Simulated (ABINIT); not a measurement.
# SiC: geometry relaxation (part 2 of 2)

Continued. System: SiC (F-43m, 2 atoms in the cell). Method: Kohn-Sham DFT of a periodic cell, LDA, PseudoDojo NC SR LDA v0.4.1 standard, no spin polarisation (ABINIT 10.8.3); cutoff 1006.82 eV, 8×8×8 k-mesh, fermi-dirac of 0.05 eV. The structure derives from an entry of the Crystallography Open Database.

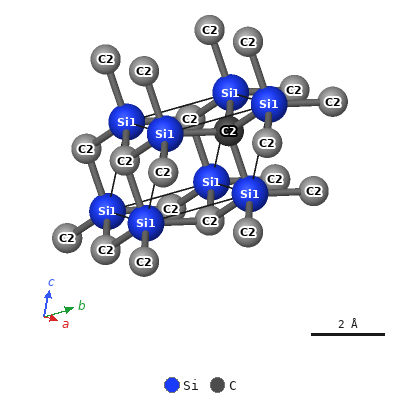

**Figure 1.** The geometry at step 2 of the log (ball-and-stick view of the cell of the calculation, seen slightly off an axis; neighbours outside the cell are drawn fainter; atoms are numbered from 1 in the order of the input).

Output, continued:
```
--------------------------------------------------------------------------------

---SELF-CONSISTENT-FIELD CONVERGENCE--------------------------------------------

--- !BeginCycle
iteration_state: {dtset: 1, itime: 3, icycle: 1, }
solver: {iscf: 7, nstep: 80, nline: 4, wfoptalg: 0, }
tolerances: {tolvrs: 1.00E-12, }
...

     iter   Etot(hartree)      deltaE(h)  residm     vres2
 ETOT  1  -10.316513415054    -1.032E+01 1.431E-05 6.677E-01
 ETOT  2  -10.316571708181    -5.829E-05 4.638E-05 2.678E-01
 ETOT  3  -10.316620301563    -4.859E-05 2.408E-06 9.539E-04
 ETOT  4  -10.316620418167    -1.166E-07 4.140E-06 1.601E-06
 ETOT  5  -10.316620418264    -9.713E-11 8.306E-08 6.908E-09
 ETOT  6  -10.316620418264    -8.065E-13 1.068E-06 5.728E-11
 ETOT  7  -10.316620418264     7.105E-15 1.548E-08 9.330E-13

 At SCF step    7       vres2   =  9.33E-13 < tolvrs=  1.00E-12 =>converged.

 Cartesian components of stress tensor (hartree/bohr^3)
  sigma(1 1)= -2.12561398E-06  sigma(3 2)=  0.00000000E+00
  sigma(2 2)= -2.12561398E-06  sigma(3 1)=  0.00000000E+00
  sigma(3 3)= -2.12561398E-06  sigma(2 1)=  0.00000000E+00

--- !ResultsGS
iteration_state: {dtset: 1, itime: 3, icycle: 1, }
comment   : Summary of ground state results
lattice_vectors:
- [  0.0000000,   4.0870316,   4.0870316, ]
- [  4.0870316,   0.0000000,   4.0870316, ]
- [  4.0870316,   4.0870316,   0.0000000, ]
lattice_lengths: [   5.77994,    5.77994,    5.77994, ]
lattice_angles: [ 60.000,  60.000,  60.000, ] # degrees, (23, 13, 12)
lattice_volume:   1.3653814E+02
convergence: {deltae:  7.105E-15, res2:  9.330E-13, residm:  1.548E-08, diffor: null, }
etotal    :  -1.03166204E+01
entropy   :   0.00000000E+00
fermie    :   2.94030356E-01
cartesian_stress_tensor: # hartree/bohr^3
- [ -2.12561398E-06,   0.00000000E+00,   0.00000000E+00, ]
- [  0.00000000E+00,  -2.12561398E-06,   0.00000000E+00, ]
- [  0.00000000E+00,   0.00000000E+00,  -2.12561398E-06, ]
pressure_GPa:   6.2538E-02
xred      :
- [  0.0000E+00,   0.0000E+00,   0.0000E+00, Si]
- [  7.5000E-01,   7.5000E-01,   7.5000E-01,  C]
cartesian_forces: # hartree/bohr
- [ -0.00000000E+00,  -0.00000000E+00,  -0.00000000E+00, ]
- [ -0.00000000E+00,  -0.00000000E+00,  -0.00000000E+00, ]
force_length_stats: {min:   0.00000000E+00, max:   0.00000000E+00, mean:   0.00000000E+00, }
...

 Integrated electronic density in atomic spheres:
 ------------------------------------------------
 Atom  Sphere_radius  Integrated_density
    1        2.00000          1.99888385
    2        2.00000          4.27788604

---OUTPUT-----------------------------------------------------------------------

 Cartesian coordinates (xcart) [bohr]
  0.00000000000000E+00  0.00000000000000E+00  0.00000000000000E+00
  6.13054744471363E+00  6.13054744471363E+00  6.13054744471363E+00
 Reduced coordinates (xred)
  0.00000000000000E+00  0.00000000000000E+00  0.00000000000000E+00
  7.50000000000000E-01  7.50000000000000E-01  7.50000000000000E-01
 Cartesian forces (fcart) [Ha/bohr]; max,rms= 0.00000E+00 0.00000E+00 (free atoms)
 -0.00000000000000E+00 -0.00000000000000E+00 -0.00000000000000E+00
 -0.00000000000000E+00 -0.00000000000000E+00 -0.00000000000000E+00
 Gradient of E wrt nuclear positions in reduced coordinates (gred)
  0.00000000000000E+00  0.00000000000000E+00  0.00000000000000E+00
  0.00000000000000E+00  0.00000000000000E+00  0.00000000000000E+00
 Scale of Primitive Cell (acell) [bohr]
  5.77993556072382E+00  5.77993556072382E+00  5.77993556072382E+00
 Real space primitive translations (rprimd) [bohr]
  0.00000000000000E+00  4.08703162980908E+00  4.08703162980908E+00
  4.08703162980908E+00  0.00000000000000E+00  4.08703162980908E+00
  4.08703162980908E+00  4.08703162980908E+00  0.00000000000000E+00
 Unitary Cell Volume (ucvol) [Bohr^3]=  1.36538143014724E+02
 Angles (23,13,12)= [degrees]
  6.00000000000000E+01  6.00000000000000E+01  6.00000000000000E+01
 Lengths [Bohr]
  5.77993556072382E+00  5.77993556072382E+00  5.77993556072382E+00
 Stress tensor in cartesian coordinates (strten) [Ha/bohr^3]
 -2.12561398107904E-06  0.00000000000000E+00  0.00000000000000E+00
  0.00000000000000E+00 -2.12561398107818E-06  0.00000000000000E+00
  0.00000000000000E+00  0.00000000000000E+00 -2.12561398107991E-06
 Total energy (etotal) [Ha]= -1.03166204182644E+01

 Difference of energy with previous step (new-old):
           Absolute (Ha)=-2.78832E-05
           Relative     =-2.70275E-06

--- Iteration: ( 4/50) Internal Cycle: (1/1)
--------------------------------------------------------------------------------

---SELF-CONSISTENT-FIELD CONVERGENCE--------------------------------------------

--- !BeginCycle
iteration_state: {dtset: 1, itime: 4, icycle: 1, }
solver: {iscf: 7, nstep: 80, nline: 4, wfoptalg: 0, }
tolerances: {tolvrs: 1.00E-12, }
...

     iter   Etot(hartree)      deltaE(h)  residm     vres2
 ETOT  1  -10.316620316395    -1.032E+01 2.684E-09 8.835E-04
 ETOT  2  -10.316620393456    -7.706E-08 1.143E-08 3.544E-04
 ETOT  3  -10.316620457821    -6.436E-08 3.069E-09 1.269E-06
 ETOT  4  -10.316620457976    -1.554E-10 3.388E-10 2.349E-09
 ETOT  5  -10.316620457976    -8.171E-14 2.444E-11 1.273E-11
 ETOT  6  -10.316620457976    -2.487E-14 4.639E-11 9.691E-14

 At SCF step    6       vres2   =  9.69E-14 < tolvrs=  1.00E-12 =>converged.

 Cartesian components of stress tensor (hartree/bohr^3)
  sigma(1 1)= -7.96597759E-09  sigma(3 2)=  0.00000000E+00
  sigma(2 2)= -7.96597760E-09  sigma(3 1)=  0.00000000E+00
  sigma(3 3)= -7.96597759E-09  sigma(2 1)=  0.00000000E+00

--- !ResultsGS
iteration_state: {dtset: 1, itime: 4, icycle: 1, }
comment   : Summary of ground state results
lattice_vectors:
- [  0.0000000,   4.0874034,   4.0874034, ]
- [  4.0874034,   0.0000000,   4.0874034, ]
- [  4.0874034,   4.0874034,   0.0000000, ]
lattice_lengths: [   5.78046,    5.78046,    5.78046, ]
lattice_angles: [ 60.000,  60.000,  60.000, ] # degrees, (23, 13, 12)
lattice_volume:   1.3657541E+02
convergence: {deltae: -2.487E-14, res2:  9.691E-14, residm:  4.639E-11, diffor: null, }
etotal    :  -1.03166205E+01
entropy   :   0.00000000E+00
fermie    :   2.93929044E-01
cartesian_stress_tensor: # hartree/bohr^3
- [ -7.96597759E-09,   0.00000000E+00,   0.00000000E+00, ]
- [  0.00000000E+00,  -7.96597760E-09,   0.00000000E+00, ]
- [  0.00000000E+00,   0.00000000E+00,  -7.96597759E-09, ]
pressure_GPa:   2.3437E-04
xred      :
- [  0.0000E+00,   0.0000E+00,   0.0000E+00, Si]
- [  7.5000E-01,   7.5000E-01,   7.5000E-01,  C]
cartesian_forces: # hartree/bohr
- [ -0.00000000E+00,  -0.00000000E+00,  -0.00000000E+00, ]
- [ -0.00000000E+00,  -0.00000000E+00,  -0.00000000E+00, ]
force_length_stats: {min:   0.00000000E+00, max:   0.00000000E+00, mean:   0.00000000E+00, }
...

 Integrated electronic density in atomic spheres:
 ------------------------------------------------
 Atom  Sphere_radius  Integrated_density
    1        2.00000          1.99907171
    2        2.00000          4.27796511

---OUTPUT-----------------------------------------------------------------------

 Cartesian coordinates (xcart) [bohr]
  0.00000000000000E+00  0.00000000000000E+00  0.00000000000000E+00
  6.13110515111788E+00  6.13110515111788E+00  6.13110515111788E+00
 Reduced coordinates (xred)
  0.00000000000000E+00  0.00000000000000E+00  0.00000000000000E+00
  7.50000000000000E-01  7.50000000000000E-01  7.50000000000000E-01
 Cartesian forces (fcart) [Ha/bohr]; max,rms= 0.00000E+00 0.00000E+00 (free atoms)
 -0.00000000000000E+00 -0.00000000000000E+00 -0.00000000000000E+00
 -0.00000000000000E+00 -0.00000000000000E+00 -0.00000000000000E+00
 Gradient of E wrt nuclear positions in reduced coordinates (gred)
  0.00000000000000E+00  0.00000000000000E+00  0.00000000000000E+00
  0.00000000000000E+00  0.00000000000000E+00  0.00000000000000E+00
 Scale of Primitive Cell (acell) [bohr]
  5.78046137136430E+00  5.78046137136430E+00  5.78046137136430E+00
 Real space primitive translations (rprimd) [bohr]
  0.00000000000000E+00  4.08740343407858E+00  4.08740343407858E+00
  4.08740343407858E+00  0.00000000000000E+00  4.08740343407858E+00
  4.08740343407858E+00  4.08740343407858E+00  0.00000000000000E+00
 Unitary Cell Volume (ucvol) [Bohr^3]=  1.36575409731120E+02
 Angles (23,13,12)= [degrees]
  6.00000000000000E+01  6.00000000000000E+01  6.00000000000000E+01
 Lengths [Bohr]
  5.78046137136430E+00  5.78046137136430E+00  5.78046137136430E+00
 Stress tensor in cartesian coordinates (strten) [Ha/bohr^3]
 -7.96597759370604E-09  0.00000000000000E+00  0.00000000000000E+00
  0.00000000000000E+00 -7.96597759544077E-09  0.00000000000000E+00
  0.00000000000000E+00  0.00000000000000E+00 -7.96597759457340E-09
 Total energy (etotal) [Ha]= -1.03166204579762E+01

 Difference of energy with previous step (new-old):
           Absolute (Ha)=-3.97118E-08
           Relative     =-3.84930E-09

 At Broyd/MD step   4, gradients are converged :
  max grad (force/stress) = 7.9660E-07 < tolmxf= 2.0000E-05 ha/bohr (free atoms)

================================================================================

 ----iterations are completed or convergence reached----

 Mean square residual over all n,k,spin=   36.432E-14; max=  46.392E-12
 reduced coordinates (array xred) for    2 atoms
       0.000000000000      0.000000000000      0.000000000000
       0.750000000000      0.750000000000      0.750000000000
 rms dE/dt=  0.0000E+00; max dE/dt=  0.0000E+00; dE/dt below (all hartree)
    1       0.000000000000      0.000000000000      0.000000000000
    2       0.000000000000      0.000000000000      0.000000000000

 cartesian coordinates (angstrom) at end:
    1      0.00000000000000     0.00000000000000     0.00000000000000
    2      3.24444112142051     3.24444112142051     3.24444112142051

 cartesian forces (hartree/bohr) at end:
    1     -0.00000000000000    -0.00000000000000    -0.00000000000000
    2     -0.00000000000000    -0.00000000000000    -0.00000000000000
 frms,max,avg= 0.0000000E+00 0.0000000E+00   0.000E+00  0.000E+00  0.000E+00 h/b

 cartesian forces (eV/Angstrom) at end:
    1     -0.00000000000000    -0.00000000000000    -0.00000000000000
    2     -0.00000000000000    -0.00000000000000    -0.00000000000000
 frms,max,avg= 0.0000000E+00 0.0000000E+00   0.000E+00  0.000E+00  0.000E+00 e/A
 length scales=  5.780461371364  5.780461371364  5.780461371364 bohr
              =  3.058888424156  3.058888424156  3.058888424156 angstroms
 Fermi (or HOMO) energy (hartree) =   0.29393   Average Vxc (hartree)=  -0.42478
 Eigenvalues (hartree) for nkpt=  29  k points:
 kpt#   1, nband=  8, wtk=  0.00195, kpt=  0.0000  0.0000  0.0000 (reduced coord)
  -0.29997    0.26964    0.26964    0.26964    0.51028    0.53995    0.53995    0.53995
      occupation numbers for kpt#   1
   2.00000    2.00000    2.00000    2.00000    0.00000    0.00000    0.00000    0.00000
 prteigrs : prtvol=0 or 1, do not print more k-points.

--- !EnergyTerms
iteration_state     : {dtset: 1, itime: 4, icycle: 1, }
comment             : Components of total free energy in Hartree
kinetic             :  5.97158805424394E+00
hartree             :  1.14753735613982E+00
xc                  : -3.79511785342856E+00
Ewald energy        : -1.05432177293381E+01
psp_core            :  6.45566848947260E-01
local_psp           : -4.03728797725166E+00
non_local_psp       :  2.94310844152666E-01
internal            : -1.03166204565347E+01
'-kT*entropy'       : -1.44153946800897E-09
total_energy        : -1.03166204579762E+01
total_energy_eV     : -2.80729544035180E+02
band_energy         :  4.14753784201298E-01
...

 Cartesian components of stress tensor (hartree/bohr^3)
  sigma(1 1)= -7.96597759E-09  sigma(3 2)=  0.00000000E+00
  sigma(2 2)= -7.96597760E-09  sigma(3 1)=  0.00000000E+00
  sigma(3 3)= -7.96597759E-09  sigma(2 1)=  0.00000000E+00

-Cartesian components of stress tensor (GPa)         [Pressure=  2.3437E-04 GPa]
- sigma(1 1)= -2.34367152E-04  sigma(3 2)=  0.00000000E+00
- sigma(2 2)= -2.34367152E-04  sigma(3 1)=  0.00000000E+00
- sigma(3 3)= -2.34367152E-04  sigma(2 1)=  0.00000000E+00

== END DATASET(S) ==============================================================
================================================================================

 -outvars: echo values of variables after computation  --------
            acell      5.7804613714E+00  5.7804613714E+00  5.7804613714E+00 Bohr
           etotal     -1.0316620458E+01
            fcart     -0.0000000000E+00 -0.0000000000E+00 -0.0000000000E+00
                      -0.0000000000E+00 -0.0000000000E+00 -0.0000000000E+00
            rprim      0.0000000000E+00  7.0710678119E-01  7.0710678119E-01
                       7.0710678119E-01  0.0000000000E+00  7.0710678119E-01
                       7.0710678119E-01  7.0710678119E-01  0.0000000000E+00
           strten     -7.9659775937E-09 -7.9659775954E-09 -7.9659775946E-09
                       0.0000000000E+00  0.0000000000E+00  0.0000000000E+00
           xangst      0.0000000000E+00  0.0000000000E+00  0.0000000000E+00
                       3.2444411214E+00  3.2444411214E+00  3.2444411214E+00
             xred      0.0000000000E+00  0.0000000000E+00  0.0000000000E+00
                       7.5000000000E-01  7.5000000000E-01  7.5000000000E-01
 Calculation completed.
```

Trajectory as extended XYZ (Å, eV, eV/Å), 4 frames, from step=0 to step=3:
```
2
Lattice="0.0000 2.1790 2.1790 2.1790 0.0000 2.1790 2.1790 2.1790 0.0000" Properties=species:S:1:pos:R:3:forces:R:3 step=0 energy=-280.72249
Si    0.0000    0.0000    0.0000    0.0000   0.0000   0.0000
C     3.2685    3.2685    3.2685    0.0000   0.0000   0.0000
2
Lattice="0.0000 2.1682 2.1682 2.1682 0.0000 2.1682 2.1682 2.1682 0.0000" Properties=species:S:1:pos:R:3:forces:R:3 step=1 energy=-280.72878
Si    0.0000    0.0000    0.0000    0.0000   0.0000   0.0000
C     3.2523    3.2523    3.2523    0.0000   0.0000   0.0000
2
Lattice="0.0000 2.1628 2.1628 2.1628 0.0000 2.1628 2.1628 2.1628 0.0000" Properties=species:S:1:pos:R:3:forces:R:3 step=2 energy=-280.72954
Si    0.0000    0.0000    0.0000    0.0000   0.0000   0.0000
C     3.2441    3.2441    3.2441    0.0000   0.0000   0.0000
2
Lattice="0.0000 2.1630 2.1630 2.1630 0.0000 2.1630 2.1630 2.1630 0.0000" Properties=species:S:1:pos:R:3:forces:R:3 step=3 energy=-280.72954
Si    0.0000    0.0000    0.0000    0.0000   0.0000   0.0000
C     3.2444    3.2444    3.2444    0.0000   0.0000   0.0000
```

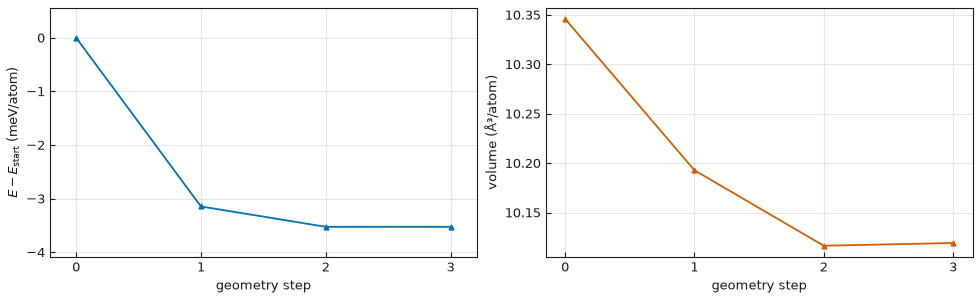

**Figure 2.** Progress of the relaxation, step by step (steps are counted from 0).

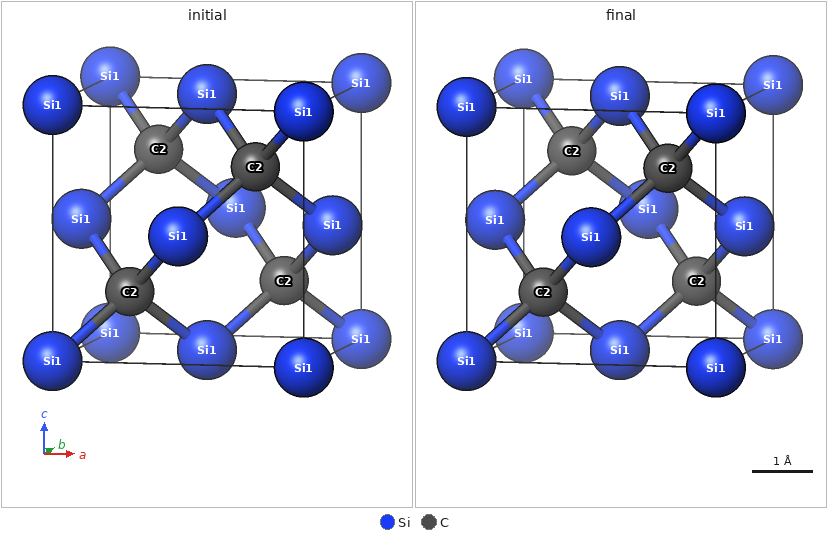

**Figure 3.** Before (left) and after (right) the relaxation, at one scale (ball-and-stick view of the cell 4 times as large as that of the calculation, set on its symmetry axes, seen at an oblique angle). Over 3 geometry steps the energy falls by 3.5 meV per atom. All forces vanish by symmetry, so only the cell relaxes. No atom moves by more than 0.005 Å relative to the cell. Cell: a = b = c 4.358 → 4.326 Å (−0.7 %). Volume −2.2 %. Among the contacts that change: Si1–C2 1.887 → 1.873 Å. The space group stays F-43m (No. 216). (Atoms are counted from 1 in the order of the input.)

The run was set up as follows.

The input:
```
pp_dirpath "./"
pseudos "Si.upf, C.upf"

acell 3*1.0
rprim
     0.0000000000     4.1177132256     4.1177132256
     4.1177132256     0.0000000000     4.1177132256
     4.1177132256     4.1177132256     0.0000000000
ntypat 2
znucl 14 6
natom 2
typat 1 2
chkprim 0
chksymtnons 0
tolsym 1.0e-6
xred
            0.0            0.0            0.0
            3/4            3/4            3/4

ecut 37.0
ecutsm 0.5

kptopt 1
ngkpt 8 8 8
nshiftk 1
shiftk 0.0 0.0 0.0

ixc 7

nband 8
occopt 3
tsmear 0.00183747

nstep 80
tolvrs 1.0e-12

iomode 3
prteig 0
prtebands 0
prtwf 0
prtden 0

ionmov 22
optcell 2
ntime 50
tolmxf 2.0e-5
dilatmx 1.08
```

Run as:
```bash
abinit run.abi > log 2>&1
```

Key numbers:

| quantity | value |
| --- | --- |
| outcome | converged |
| space group (tolerance 0.01 Å) | F-43m (216) |
| electrons treated | 8 |
| free energy | −280.7295 eV |
| Fermi energy | 7.998 eV |
| gap on the k-point mesh | 1.31 eV |
| pressure | 0.00 GPa |
| final volume | 20.24 Å³ |
| largest force (length of the vector) at the end | under 0.001 eV/Å |
| final cell | a = 3.059 Å, b = 3.059 Å, c = 3.059 Å, α = 60.00°, β = 60.00°, γ = 60.00° |
| hardware | 1 thread of Arm Neoverse V2, 24 GiB of memory available, shared host |
